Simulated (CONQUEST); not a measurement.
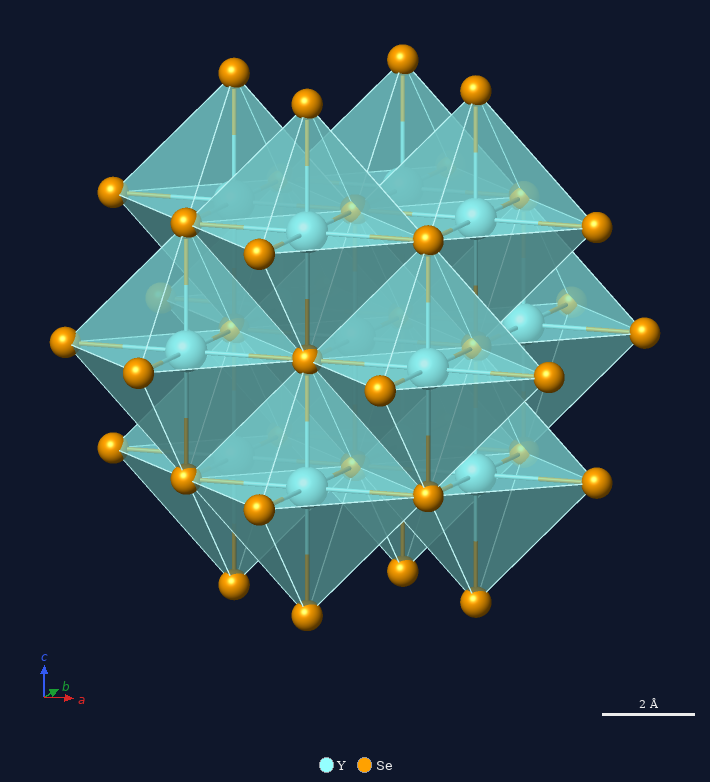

The structure as given in the input (polyhedral view of the cell 2 times as large as that of the calculation, set on its symmetry axes, seen slightly off an axis; polyhedra are completed across the faces of the cell).

## YSe: density-of-states run

System: YSe (Fm-3m, 4 atoms in the cell).
Method: Kohn-Sham DFT of a periodic cell, PBE, PseudoDojo NC LDA, no spin polarisation (CONQUEST 1.3).

The structure derives from an entry of the Crystallography Open Database.

### Input
```
IO.Title YSe
IO.Coordinates coords.dat
IO.FractionalAtomicCoords F
IO.Iprint 2
IO.Iprint_init 1
General.NumberOfSpecies 2
General.PseudopotentialType hamann
General.DistanceUnits A
General.FunctionalType 101
General.DifferentFunctional T
AtomMove.TypeOfRun static
AtomMove.FullStress T
Grid.GridCutoff 100
DM.SolutionMethod diagon
Diag.MPMesh T
Diag.GammaCentred T
Diag.MPMeshX 3
Diag.MPMeshY 3
Diag.MPMeshZ 3
Diag.kT 0.00367493
minE.SCTolerance 1e-8
SC.MaxIters 100
IO.AtomChargeOutput T
IO.writeDOS T
IO.write_proj_DOS T
%block ChemicalSpeciesLabel
1 88.910 Y
2 78.960 Se
%endblock
```

Launched with:
```bash
Conquest, then PostProcessCQ with the Process lines added to Conquest_input
```

### Log
```
Simulation cell dimensions:     4.0326 A  x     4.0326 A  x     5.7030 A

      Atomic coordinates (A )
         Atom         X         Y         Z  Species
            1    0.0000    0.0000    5.3886        1
            2    3.8103    3.8103    0.0000        1
            3    0.0000    0.0000    0.0000        2
            4    3.8103    3.8103    5.3886        2

         Monkhorst-Pack mesh:   3 x   3 x   3 gamma-centred
        This calculation includes non-local pseudopotentials,
         with a maximum core radius of      8.83777598

    Job title: YSe
    Job to be run: static calculation

    Ground state search:
      Support functions represented with PAO basis
      1:1 PAO to SF mapping
      Non-spin-polarised electrons
      Solving for the K matrix using diagonalisation
      Using Fermi-Dirac smearing

    Integration grid size:     36 x   36 x   60

    Integration grid spacing:  0.112 A  x 0.112 A  x 0.095 A

    Number of species:  2
    --------------------------------------------------------
    |   #  mass (au)  Charge (e)  SF Rad (A )  NSF  Label  |
    --------------------------------------------------------
    |   1     88.910      11.000        4.817   10  Y      |
    |   2     78.960      16.000        3.585    9  Se     |
    --------------------------------------------------------
          SCF tolerance:                 0.00000001
          SCF iterations:               100

    The functional used will be GGA PBE96

           radial cut-off to be used is taken to be max PAO cut-off radius for this species:    8.837776

           greatest ang. mom. for making density from PAOs:  2

           radial cut-off to be used is taken to be max PAO cut-off radius for this species:    6.366323

           greatest ang. mom. for making density from PAOs:  2
    Minimum blocs/proc is     1215. Maximum blocs/proc is     1215
    set_atom_dens: In set_atomic_density, electrons :      54.000000000000
 matrix_size & matrix_size_padH =           38          38

    Screened ion int: energy:    -242.776083876408 Ha

    new_SC_potl: Starting.  Tolerance:  0.10000E-07

    PulayMixSC: Starting Pulay mixing, A_up =  0.500 A_dn =  0.500
    PulayMixSC: Spin non-polarised calculation.
          Harris-Foulkes Energy            :      -325.063170352181146 Ha
          GroundState Energy (E-(1/2)TS)   :      -325.064445777730896 Ha
          Free Energy (E-TS)               :      -325.065721203280646 Ha
          DFT Total Energy                 :      -325.056028692695577 Ha
          Total number of electrons        :        54.000000000000703
    PulayMixSC: Pulay iteration     1 residual:              0.95623E-03
          Harris-Foulkes Energy            :      -325.059318818955944 Ha
          GroundState Energy (E-(1/2)TS)   :      -325.060598431169865 Ha
          Free Energy (E-TS)               :      -325.061878043383786 Ha
          DFT Total Energy                 :      -325.059175719085317 Ha
          Total number of electrons        :        54.000034527575650
    PulayMixSC: Pulay iteration     2 residual:              0.37009E-03
          Harris-Foulkes Energy            :      -325.059209395341668 Ha
          GroundState Energy (E-(1/2)TS)   :      -325.060482373941568 Ha
          Free Energy (E-TS)               :      -325.061755352541411 Ha
          DFT Total Energy                 :      -325.059205526107462 Ha
          Total number of electrons        :        54.000060343564520
    PulayMixSC: Pulay iteration     3 residual:              0.11475E-03
          Harris-Foulkes Energy            :      -325.059212149478128 Ha
          GroundState Energy (E-(1/2)TS)   :      -325.060482547292736 Ha
          Free Energy (E-TS)               :      -325.061752945107344 Ha
          DFT Total Energy                 :      -325.059211998319370 Ha
          Total number of electrons        :        54.000071965178819
    PulayMixSC: Pulay iteration     4 residual:              0.44285E-05
          Harris-Foulkes Energy            :      -325.059211699769094 Ha
          GroundState Energy (E-(1/2)TS)   :      -325.060482138206680 Ha
          Free Energy (E-TS)               :      -325.061752576644267 Ha
          DFT Total Energy                 :      -325.059211697260594 Ha
          Total number of electrons        :        54.000072230325742
    PulayMixSC: Pulay iteration     5 residual:              0.42223E-06
          Harris-Foulkes Energy            :      -325.059211625619014 Ha
          GroundState Energy (E-(1/2)TS)   :      -325.060482069175862 Ha
          Free Energy (E-TS)               :      -325.061752512732710 Ha
          DFT Total Energy                 :      -325.059211624804448 Ha
          Total number of electrons        :        54.000070573076400
    PulayMixSC: Pulay iteration     6 residual:              0.19705E-06
          Harris-Foulkes Energy            :      -325.059211637275610 Ha
          GroundState Energy (E-(1/2)TS)   :      -325.060482085733099 Ha
          Free Energy (E-TS)               :      -325.061752534190589 Ha
          DFT Total Energy                 :      -325.059211637261342 Ha
          Total number of electrons        :        54.000070089065318
    PulayMixSC: Pulay iteration     7 residual:              0.20740E-07
          Harris-Foulkes Energy            :      -325.059211900263335 Ha
          GroundState Energy (E-(1/2)TS)   :      -325.060482355788622 Ha
          Free Energy (E-TS)               :      -325.061752811313909 Ha
          DFT Total Energy                 :      -325.059211900263790 Ha
          Total number of electrons        :        54.000070017457226
    PulayMixSC: Pulay iteration     8 residual:              0.27707E-08
    PulayMixSC: Reached SCF tolerance of  0.27707E-08 after      8 iterations
      | Number of electrons      =        54.000070
      |* band energy as 2Tr[K.H] =       -65.144128419652446 Ha
      |  screened ion-ion energy =      -242.776083876407768 Ha
      |  Ha correction           =        -0.973659718769903 Ha
      |  XC correction           =       -16.165339891173300 Ha
      | GS Energy as E-(1/2)TS   =      -325.060482355788622 Ha
      | Free Energy as E-TS      =      -325.061752811313909 Ha
      |* Harris-Foulkes energy   =      -325.059211900263335 Ha
      |* DFT total energy        =      -325.059211900263790 Ha
      |  estimated accuracy      =         0.000000000000455 Ha
    get_E_and_F: Change in energy during last step of electronic optimisation: -0.26299E-06

    BIBLIOGRAPHY: Please consider citing the following references in the conquest.bib file

    CONQUEST:         Bowler2002pt, Miyazaki2004, Nakata2020
    Basis:            Bowler2019
    DM:               Bowler:2006xr
    Pseudopotentials: Hamann2013, Bowler2019
    XC functional:    Perdew1996

    Warnings written to file Conquest_warnings; please check
```

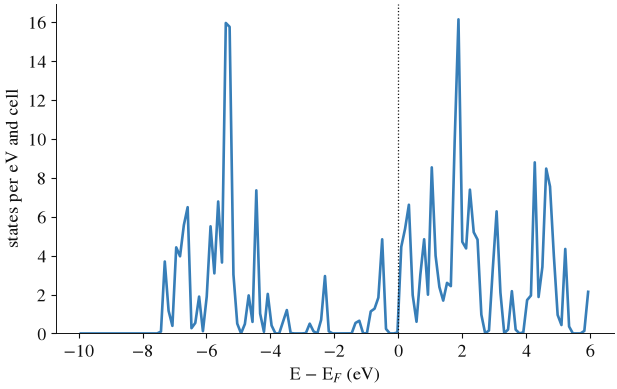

Density of states from the levels on the mesh of the run, whose fine structure reflects that mesh, with energies from the Fermi level of the run. At the top of the window the curve may fall because the computed bands end.

### Summary

| quantity | value |
| --- | --- |
| outcome | converged |
| space group (tolerance 0.01 Å) | Fm-3m (225) |
| electrons treated | 54 |
| free energy | −8845.3809 eV |
| Fermi energy of the self-consistent step | −3.223 eV |
| gap on the k-point mesh | none (metallic) |
| hardware | 1 thread of Intel Xeon (Granite Rapids), 192 GiB of memory available, shared host |
| wall time | 8.3 s |
| peak memory | 0.35 GiB |

### Notes

Settings noted for this run: minE.SCTolerance set to 1e-8. The settings depart from the standard set-up of this series, which can bear on the numbers. Further notes kept with the run: read_and_write: Functional in input file differs to pseudopotential but proceeding: 101 -1012. Points of doubt noted for this run: output prints bohr positions as angstrom; potential of other functional; small atomic basis.
